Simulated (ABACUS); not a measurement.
# Run report: Cu, geometry relaxation (part 3 of 3)

Continued. System: Cu (Fm-3m, 1 atom in the cell). Method: Kohn-Sham DFT of a periodic cell, rPW86PBE, SPMS ONCV 1.0 PBE, no spin polarisation (ABACUS 3.10.1); cutoff 1251.72 eV, 10×10×10 k-mesh, fermi-dirac of 0.05 eV. The structure derives from an entry of the Crystallography Open Database.

Geometry of the input (Å; fractional positions):
```
-1.8075  0.0000  1.8075
0.0000  1.8075  1.8075
-1.8075  1.8075  0.0000
Cu 0.0000  0.0000  0.0000
```

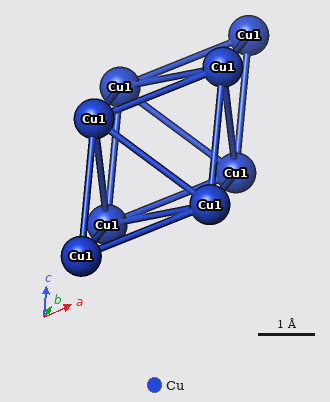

*The geometry at step 3 of the log (ball-and-stick view of the cell of the calculation, seen slightly off an axis; atoms are numbered from 1 in the order of the input).*

**Log, continued**
```
----------------------------------------------------------------
        -0.6801037915        -0.0000000000         0.0000000000
        -0.0000000000        -0.6801037915        -0.0000000000
         0.0000000000         0.0000000000        -0.6801037915
----------------------------------------------------------------
 TOTAL-PRESSURE: -0.680104 KBAR

 Largest gradient in force is 0.000000 eV/A.
 Threshold is 0.010000 eV/A.

 Largest gradient in stress is 0.680104 kbar.
 Threshold is 0.500000 kbar.

 Relaxation is not converged yet!
DIRECT COORDINATES
    atom                   x                   y                   z     mag                  vx                  vy                  vz
taud_Cu1            0.0000000000        0.0000000000        0.0000000000  0.0000        0.0000000000        0.0000000000        0.0000000000

                          Volume (Bohr^3) = 83.901572
                             Volume (A^3) = 12.432915

 Lattice vectors: (Cartesian coordinate: in unit of a_0)
            -0.508635           +0.000000           +0.508635
            +0.000000           +0.508635           +0.508635
            -0.508635           +0.508635           +0.000000
 Reciprocal vectors: (Cartesian coordinate: in unit of 2 pi/a_0)
            -0.983023           -0.983023           +0.983023
            +0.983023           +0.983023           +0.983023
            -0.983023           +0.983023           -0.983023

 -------------------------------------------
 STEP OF RELAXATION : 4
 -------------------------------------------

[... set-up of the moved cell ...]

 PW ALGORITHM --------------- ION=   4  ELEC=   1--------------------------------
 Notice: Threshold on eigenvalues was too large.
 hsover_error=0.190000 > DRHO=0.000008
 Origin diag ethr = 0.010000
 New diag ethr = 0.000000

 Density error is 0.000007463665
                          Error Threshold = 0.000000041195
----------------------------------------------------------
     Energy           Rydberg                 eV
----------------------------------------------------------
 E_KohnSham     -365.4347748316      -4971.9951850571
 E_Harris       -365.4144049469      -4971.7180385573
 E_Fermi        1.2472894664         16.9702437989
----------------------------------------------------------

[... 2 further cycles ...]
 PW ALGORITHM --------------- ION=   4  ELEC=   4--------------------------------

 Density error is 0.000000002797
                          Error Threshold = 0.000000004895
----------------------------------------------------------
     Energy           Rydberg                 eV
----------------------------------------------------------
 E_KohnSham     -365.4347753582      -4971.9951922210
 E_KS(sigma->0) -365.4346172847      -4971.9930415215
 E_Harris       -365.4347345688      -4971.9946372530
 E_band         -25.8361925928       -351.5194338875
 E_one_elec     -187.8694522098      -2556.0950301915
 E_Hartree      104.2210677930       1418.0003736290
 E_xc           -43.6143979334       -593.4043267331
 E_Ewald        -238.1716768612      -3240.4919075264
 E_entropy(-TS) -0.0003161469        -0.0043013990
 E_descf        0.0000000000         0.0000000000
 E_exx          0.0000000000         0.0000000000
 E_Fermi        1.2477596492         16.9766409629
----------------------------------------------------------

 charge density convergence is achieved
 final etot is -4971.99519222098 eV
 EFERMI = 16.97664096294 eV

 STATE ENERGY(eV) AND OCCUPATIONS    NSPIN == 1
[... levels at 12 further k points ...]

------------------------------------------------------------------------------------------
 TOTAL-FORCE (eV/Angstrom)
------------------------------------------------------------------------------------------
                       Cu1         0.0000000000         0.0000000000         0.0000000000
------------------------------------------------------------------------------------------

----------------------------------------------------------------
 TOTAL-STRESS (KBAR)
----------------------------------------------------------------
         1.5850083827         0.0000000000        -0.0000000000
         0.0000000000         1.5850083827         0.0000000000
        -0.0000000000        -0.0000000000         1.5850083827
----------------------------------------------------------------
 TOTAL-PRESSURE: 1.585008 KBAR

 Largest gradient in force is 0.000000 eV/A.
 Threshold is 0.010000 eV/A.

 Largest gradient in stress is 1.585008 kbar.
 Threshold is 0.500000 kbar.

 Relaxation is not converged yet!
DIRECT COORDINATES
    atom                   x                   y                   z     mag                  vx                  vy                  vz
taud_Cu1            0.0000000000        0.0000000000        0.0000000000  0.0000        0.0000000000        0.0000000000        0.0000000000

                          Volume (Bohr^3) = 83.944734
                             Volume (A^3) = 12.439311

 Lattice vectors: (Cartesian coordinate: in unit of a_0)
            -0.508722           -0.000000           +0.508722
            +0.000000           +0.508722           +0.508722
            -0.508722           +0.508722           +0.000000
 Reciprocal vectors: (Cartesian coordinate: in unit of 2 pi/a_0)
            -0.982855           -0.982855           +0.982855
            +0.982855           +0.982855           +0.982855
            -0.982855           +0.982855           -0.982855

 -------------------------------------------
 STEP OF RELAXATION : 5
 -------------------------------------------

[... set-up of the moved cell ...]

 PW ALGORITHM --------------- ION=   5  ELEC=   1--------------------------------
 Notice: Threshold on eigenvalues was too large.
 hsover_error=0.190000 > DRHO=0.000000
 Origin diag ethr = 0.010000
 New diag ethr = 0.000000

 Density error is 0.000000030021
                          Error Threshold = 0.000000000882
----------------------------------------------------------
     Energy           Rydberg                 eV
----------------------------------------------------------
 E_KohnSham     -365.4347754692      -4971.9951937320
 E_Harris       -365.4351907030      -4972.0008432774
 E_Fermi        1.2469340077         16.9654075350
----------------------------------------------------------

 PW ALGORITHM --------------- ION=   5  ELEC=   2--------------------------------

 Density error is 0.000000006280
                          Error Threshold = 0.000000000158
----------------------------------------------------------
     Energy           Rydberg                 eV
----------------------------------------------------------
 E_KohnSham     -365.4347754692      -4971.9951937321
 E_KS(sigma->0) -365.4346175622      -4971.9930452971
 E_Harris       -365.4334841737      -4971.9776247557
 E_band         -25.8504676551       -351.7136560746
 E_one_elec     -187.9382560225      -2557.0311540893
 E_Hartree      104.2489623524       1418.3798985799
 E_xc           -43.6143163916       -593.4032173012
 E_Ewald        -238.1308495934      -3239.9364240514
 E_entropy(-TS) -0.0003158140        -0.0042968701
 E_descf        0.0000000000         0.0000000000
 E_exx          0.0000000000         0.0000000000
 E_Fermi        1.2469330480         16.9653944772
----------------------------------------------------------

 charge density convergence is achieved
 final etot is -4971.99519373213 eV
 EFERMI = 16.96539447719 eV

 STATE ENERGY(eV) AND OCCUPATIONS    NSPIN == 1
[... levels at 12 further k points ...]

------------------------------------------------------------------------------------------
 TOTAL-FORCE (eV/Angstrom)
------------------------------------------------------------------------------------------
                       Cu1         0.0000000000         0.0000000000         0.0000000000
------------------------------------------------------------------------------------------

----------------------------------------------------------------
 TOTAL-STRESS (KBAR)
----------------------------------------------------------------
         0.7758990634         0.0000000000        -0.0000000000
        -0.0000000000         0.7758990634         0.0000000000
        -0.0000000000        -0.0000000000         0.7758990634
----------------------------------------------------------------
 TOTAL-PRESSURE: 0.775899 KBAR

 Largest gradient in force is 0.000000 eV/A.
 Threshold is 0.010000 eV/A.

 Largest gradient in stress is 0.775899 kbar.
 Threshold is 0.500000 kbar.

 Relaxation is not converged yet!
DIRECT COORDINATES
    atom                   x                   y                   z     mag                  vx                  vy                  vz
taud_Cu1            0.0000000000        0.0000000000        0.0000000000  0.0000        0.0000000000        0.0000000000        0.0000000000

                          Volume (Bohr^3) = 83.991269
                             Volume (A^3) = 12.446207

 Lattice vectors: (Cartesian coordinate: in unit of a_0)
            -0.508816           -0.000000           +0.508816
            -0.000000           +0.508816           +0.508816
            -0.508816           +0.508816           +0.000000
 Reciprocal vectors: (Cartesian coordinate: in unit of 2 pi/a_0)
            -0.982673           -0.982673           +0.982673
            +0.982673           +0.982673           +0.982673
            -0.982673           +0.982673           -0.982673

 -------------------------------------------
 STEP OF RELAXATION : 6
 -------------------------------------------

[... set-up of the moved cell ...]

 PW ALGORITHM --------------- ION=   6  ELEC=   1--------------------------------
 Notice: Threshold on eigenvalues was too large.
 hsover_error=0.190000 > DRHO=0.000000
 Origin diag ethr = 0.010000
 New diag ethr = 0.000000

 Density error is 0.000000103632
                          Error Threshold = 0.000000002252
----------------------------------------------------------
     Energy           Rydberg                 eV
----------------------------------------------------------
 E_KohnSham     -365.4347753251      -4971.9951917711
 E_Harris       -365.4404095429      -4972.0718492369
 E_Fermi        1.2461222429         16.9543629086
----------------------------------------------------------

 PW ALGORITHM --------------- ION=   6  ELEC=   2--------------------------------

 Density error is 0.000000143442
                          Error Threshold = 0.000000000545
----------------------------------------------------------
     Energy           Rydberg                 eV
----------------------------------------------------------
 E_KohnSham     -365.4347753506      -4971.9951921176
 E_Harris       -365.4281417902      -4971.9049378982
 E_Fermi        1.2460143185         16.9528945215
----------------------------------------------------------

 PW ALGORITHM --------------- ION=   6  ELEC=   3--------------------------------

 Density error is 0.000000000097
                          Error Threshold = 0.000000000545
----------------------------------------------------------
     Energy           Rydberg                 eV
----------------------------------------------------------
 E_KohnSham     -365.4347753770      -4971.9951924774
 E_KS(sigma->0) -365.4346175607      -4971.9930452761
 E_Harris       -365.4347884460      -4971.9953702905
 E_band         -25.8648618470       -351.9094991020
 E_one_elec     -188.0106430066      -2558.0160295342
 E_Hartree      104.2770092678       1418.7614964405
 E_xc           -43.6139632808       -593.3984129820
 E_Ewald        -238.0868627247      -3239.3379519992
 E_entropy(-TS) -0.0003156327        -0.0042944025
 E_descf        0.0000000000         0.0000000000
 E_exx          0.0000000000         0.0000000000
 E_Fermi        1.2460716741         16.9536748835
----------------------------------------------------------

 charge density convergence is achieved
 final etot is -4971.99519247736 eV
 EFERMI = 16.95367488349 eV

 STATE ENERGY(eV) AND OCCUPATIONS    NSPIN == 1
 1/12 kpoint (Cartesian) = 0.00000 0.00000 0.00000 (1243 pws)
       1     -95.346662       0.002000
       2     -52.790110       0.002000
       3     -52.790110       0.002000
       4     -52.790110       0.002000
       5       8.007800       0.002000
       6      14.168953       0.002000
       7      14.168953       0.002000
       8      14.168953       0.002000
       9      14.945094       0.002000
      10      14.945094       0.002000
      11      39.460767       0.000000
      12      41.361318       0.000000
      13      41.361318       0.000000
      14      41.361318       0.000000

 2/12 kpoint (Cartesian) = -0.09827 0.09827 0.09827 (1209 pws)
       1     -95.345614       0.016000
       2     -52.798521       0.016000
       3     -52.791391       0.016000
       4     -52.791391       0.016000
       5       8.357347       0.016000
       6      14.101041       0.016000
       7      14.229458       0.016000
       8      14.229458       0.016000
       9      14.924176       0.016000
      10      14.924176       0.016000
      11      36.562017       0.000000
      12      39.949849       0.000000
      13      40.485840       0.000000
      14      40.485840       0.000000

 3/12 kpoint (Cartesian) = -0.19653 0.19653 0.19653 (1191 pws)
       1     -95.342884       0.016000
       2     -52.820509       0.016000
       3     -52.794742       0.016000
       4     -52.794742       0.016000
       5       9.363585       0.016000
       6      13.964691       0.016000
       7      14.320461       0.016000
       8      14.320461       0.016000
       9      14.944927       0.016000
      10      14.944927       0.016000
      11      31.455275       0.000000
      12      39.383519       0.000000
      13      39.383519       0.000000
      14      39.544853       0.000000

 4/12 kpoint (Cartesian) = -0.29480 0.29480 0.29480 (1188 pws)
       1     -95.339514       0.016000
       2     -52.847622       0.016000
       3     -52.798882       0.016000
       4     -52.798882       0.016000
       5      10.812790       0.016000
       6      14.011896       0.016000
       7      14.280596       0.016000
       8      14.280596       0.016000
       9      15.140371       0.016000
      10      15.140371       0.016000
      11      26.714719       0.000000
      12      38.636786       0.000000
      13      38.636786       0.000000
      14      38.846907       0.000000

 5/12 kpoint (Cartesian) = -0.39307 0.39307 0.39307 (1185 pws)
       1     -95.336786       0.016000
       2     -52.869504       0.016000
       3     -52.802229       0.016000
       4     -52.802229       0.016000
       5      11.939872       0.016000
       6      14.184525       0.016000
       7      14.184525       0.016000
       8      14.924171       0.016000
       9      15.377674       0.016000
      10      15.377674       0.016000
      11      22.663716       0.000000
      12      38.192915       0.000000
      13      38.249883       0.000000
      14      38.249883       0.000000

 6/12 kpoint (Cartesian) = -0.49134 0.49134 0.49134 (1194 pws)
       1     -95.335746       0.008000
       2     -52.877850       0.008000
       3     -52.803507       0.008000
       4     -52.803507       0.008000
       5      12.204809       0.008000
       6      14.141821       0.008000
       7      14.141821       0.008000
       8      15.478216       0.008000
       9      15.478216       0.008000
      10      16.172178       0.008000
      11      20.469901       0.000000
      12      37.936747       0.000000
      13      38.141274       0.000000
      14      38.141274       0.000000

[... levels at 6 further k points ...]

------------------------------------------------------------------------------------------
 TOTAL-FORCE (eV/Angstrom)
------------------------------------------------------------------------------------------
                       Cu1         0.0000000000         0.0000000000         0.0000000000
------------------------------------------------------------------------------------------

----------------------------------------------------------------
 TOTAL-STRESS (KBAR)
----------------------------------------------------------------
        -0.4447249964         0.0000000000        -0.0000000000
         0.0000000000        -0.4447249964         0.0000000000
        -0.0000000000        -0.0000000000        -0.4447249964
----------------------------------------------------------------
 TOTAL-PRESSURE: -0.444725 KBAR

 Largest gradient in force is 0.000000 eV/A.
 Threshold is 0.010000 eV/A.

 Largest gradient in stress is 0.444725 kbar.
 Threshold is 0.500000 kbar.

 Relaxation is converged!

 --------------------------------------------
 !FINAL_ETOT_IS -4971.9951924773604333 eV
 --------------------------------------------
```

**Trajectory as extended XYZ (Å, eV, eV/Å), 6 frames, from step=0 to step=5**
```
1
Lattice="-1.8075 0.0000 1.8075 0.0000 1.8075 1.8075 -1.8075 1.8075 0.0000" Properties=species:S:1:pos:R:3:forces:R:3 step=0 energy=-4971.98123 pressure_GPa=7.44
Cu    0.0000    0.0000    0.0000    0.0000   0.0000   0.0000
1
Lattice="-1.8571 0.0000 1.8571 0.0000 1.8571 1.8571 -1.8571 1.8571 0.0000" Properties=species:S:1:pos:R:3:forces:R:3 step=1 energy=-4971.99112 pressure_GPa=-3.54
Cu    0.0000    0.0000    0.0000    0.0000   0.0000   0.0000
1
Lattice="-1.8392 0.0000 1.8392 0.0000 1.8392 1.8392 -1.8392 1.8392 0.0000" Properties=species:S:1:pos:R:3:forces:R:3 step=2 energy=-4971.99519 pressure_GPa=-0.07
Cu    0.0000    0.0000    0.0000    0.0000   0.0000   0.0000
1
Lattice="-1.8387 0.0000 1.8387 0.0000 1.8387 1.8387 -1.8387 1.8387 0.0000" Properties=species:S:1:pos:R:3:forces:R:3 step=3 energy=-4971.99519 pressure_GPa=0.16
Cu    0.0000    0.0000    0.0000    0.0000   0.0000   0.0000
1
Lattice="-1.8390 -0.0000 1.8390 0.0000 1.8390 1.8390 -1.8390 1.8390 0.0000" Properties=species:S:1:pos:R:3:forces:R:3 step=4 energy=-4971.99519 pressure_GPa=0.08
Cu    0.0000    0.0000    0.0000    0.0000   0.0000   0.0000
1
Lattice="-1.8394 -0.0000 1.8394 -0.0000 1.8394 1.8394 -1.8394 1.8394 0.0000" Properties=species:S:1:pos:R:3:forces:R:3 step=5 energy=-4971.99519 pressure_GPa=-0.04
Cu    0.0000    0.0000    0.0000    0.0000   0.0000   0.0000
```

Command: `OMP_NUM_THREADS=1 mpirun -np 4 abacus > log`.
